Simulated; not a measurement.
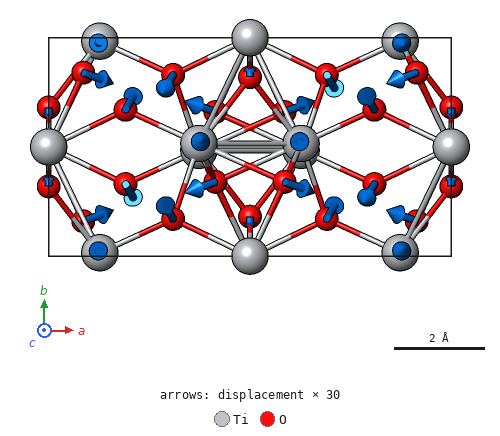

This is a relaxation of a crystal of Ti$_{3}$O$_{5}$ (set up in C2/c). The starting structure is drawn; blue arrows show the displacements (the part carried along by the change of the cell is left out), 30 times their true length.

A ball-and-stick model of the conventional cell (2 times the calculation's cell), seen along the c axis. Lengths and directions refer to the drawn axes.

Case: volume × 0.91, shape and atoms relaxed.

Theory: DFT PBEsol, scalar-relativistic, plane waves, PAW. Settings: plane-wave cutoff 420 eV; k-point mesh 8 × 8 × 6; occupations gaussian; smearing width 0.1 eV; no spin polarisation; cell relaxed at fixed volume; force threshold 0.01 eV/Å; at most 30 steps.

**Describe the change and its energy.**

The energy falls by 1.9 meV per atom in 5 accepted moves (7 points after the start). Largest force component: 0.21 eV/Å at the start, 0.0041 eV/Å at the end. The pressure goes from 24.13 to 22.14 GPa. The SCF was repeated twice at an unchanged geometry on a basis and grid sized afresh for the cell, which shifted the energy by 0.1 meV per atom at most. The largest moves relative to the cell, 0.042 Å, are those of O atoms. Largest moves by element: O 0.042 Å, Ti 0.020 Å. The drawn cell changes at constant volume: a 9.648 → 9.551 Å (−1.0 %), b 4.859 → 4.874 Å (+0.3 %), c 6.980 → 7.010 Å (+0.4 %), β 111.8° → 111.4°. Among the contacts that change: Ti–Ti 3.094 → 3.078 Å, O–Ti 2.113 → 2.123 Å, Ti–Ti 2.671 → 2.661 Å, O–Ti 1.963 → 1.971 Å. The space group stays C2/c (No. 15).

Run time: the PBEsol fixed-volume relaxation behind this (16 atoms in its input) needed 73 s of wall time on 4 threads of AMD EPYC 9R45 (Zen 5), with a peak memory of 1.4 GiB. Command: `dft run input.yaml --threads 4 --pin off --max-ram 10240MiB --backend cpu --events-out ev --progress --plain --runs-dir out`. The host was shared, so the time is rough. The program was a development build.
